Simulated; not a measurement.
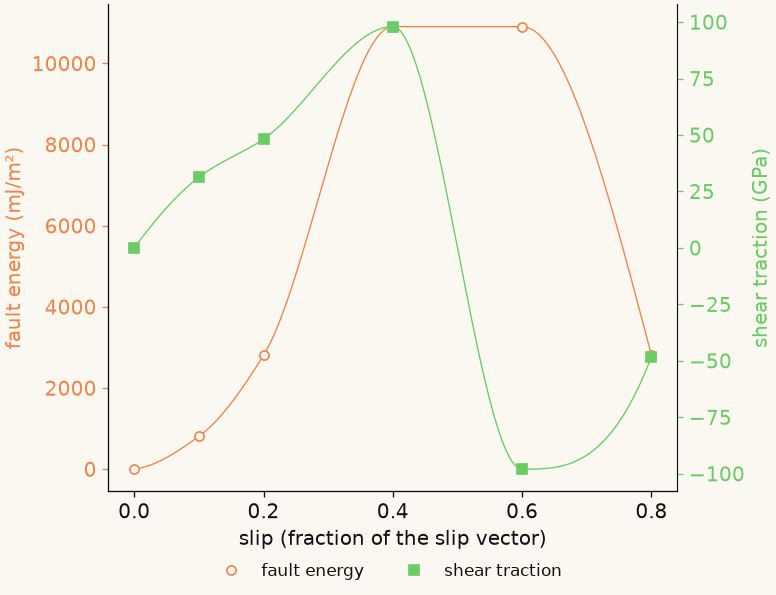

The plot gives the computed fault energy and shear traction against slip for W, space group Pm-3n (No. 223).

Structure:
```
CELL_PARAMETERS angstrom
0.00000 -5.03204 0.00000
0.00000 0.00000 -5.03204
10.06409 0.00000 0.00000
ATOMIC_POSITIONS crystal
W 0.00000 0.00000 0.43750
W 0.00000 0.00000 0.93750
W 0.50000 0.50000 0.18750
W 0.50000 0.50000 0.68750
W 0.50000 0.75000 0.93750
W 0.50000 0.75000 0.43750
W 0.50000 0.25000 0.93750
W 0.50000 0.25000 0.43750
W 0.00000 0.50000 0.06250
W 0.00000 0.50000 0.56250
W 0.00000 0.50000 0.31250
W 0.00000 0.50000 0.81250
W 0.25000 0.00000 0.18750
W 0.25000 0.00000 0.68750
W 0.75000 0.00000 0.18750
W 0.75000 0.00000 0.68750
```

Calculation: rigid slide of a crystal across a plane by tilting cell vector c, one fault a cell, unrelaxed, by plane-wave density functional theory with PAW datasets, free energies less that of the undisturbed cell; scalar-relativistic. Level: PBEsol, no spin polarisation.

- wave cutoff: 420 eV
- k mesh: 8×8×4
- occupations: Gaussian
- smearing width: 0.15 eV
- k shift: (0, 0, 0) (mesh steps)
- start: relaxed
- height of the cut: 0 (fraction of cell vector c)
- slip vector: (1, 0) (multiples of cell vectors a and b)

The points at slip 0.6 and 0.8 follow from computed ones by symmetry.

Q: How high is the barrier to slip, and is there a metastable fault?

A: The highest fault energy among the points, a lower bound to the barrier to rigid slip along this vector, is 10900 mJ/m² at slip 0.4; no local minimum, hence no metastable fault, shows among the points.

Q: Read off the course of the shear traction.

A: It goes from 0 GPa at slip 0.0 to −48 GPa at 0.8, not monotonically, with a high of 98 GPa at 0.4 and a low of −98 GPa at 0.6.

Caveats: atoms far too close at some points of the scan.

Timing: 4 of the runs behind this (PBEsol single point; inputs of 16 atoms) needed 37 s to 2.9 min of wall time each, on 2 threads of Arm Neoverse V1. Launch command: `dft run input.yaml --threads 2 --pin off --max-ram 5120MiB --backend cpu --events-out ev --progress --plain --runs-dir out`. The hosts were shared, and the program was a development build.
